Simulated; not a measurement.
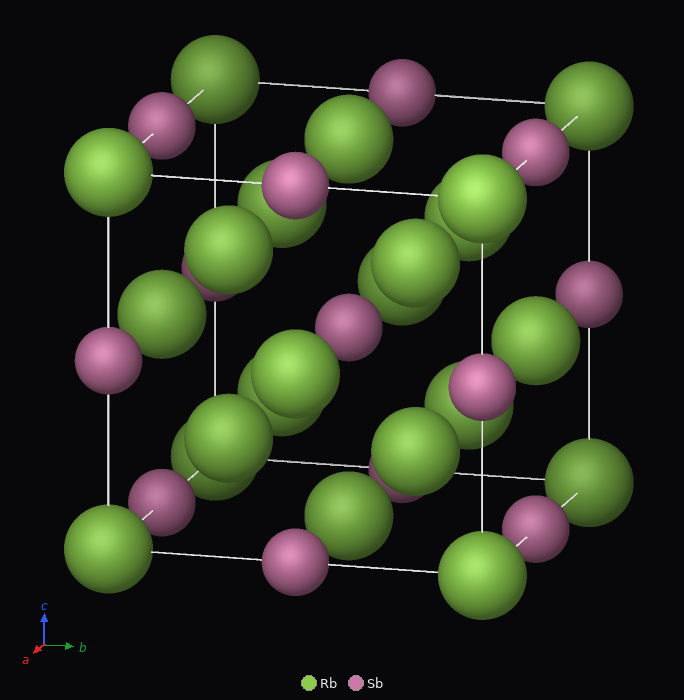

View from a general direction, drawn as a spheres-only model. The lines enclose the conventional unit cell; boundary atoms appear with their images.

The stoichiometry is Rb₃Sb. Space group: Fm-3m (No. 225). Lattice: face-centred cubic. It belongs to the family called D0₃ (BiF₃ or Fe₃Al type). Cell content 12 Rb, 4 Sb; Z = 4. Around each Sb lie 14 Rb.

The structure was taken from a structure listed in the Materials Project. The cell was then strained or its atoms displaced on purpose. It was run through an electronic-structure code as a DFT input.

Time and hardware: the PBEsol single point behind this (4 atoms in its input) took 9.1 s on one thread (processor not recorded). The program was a development build.
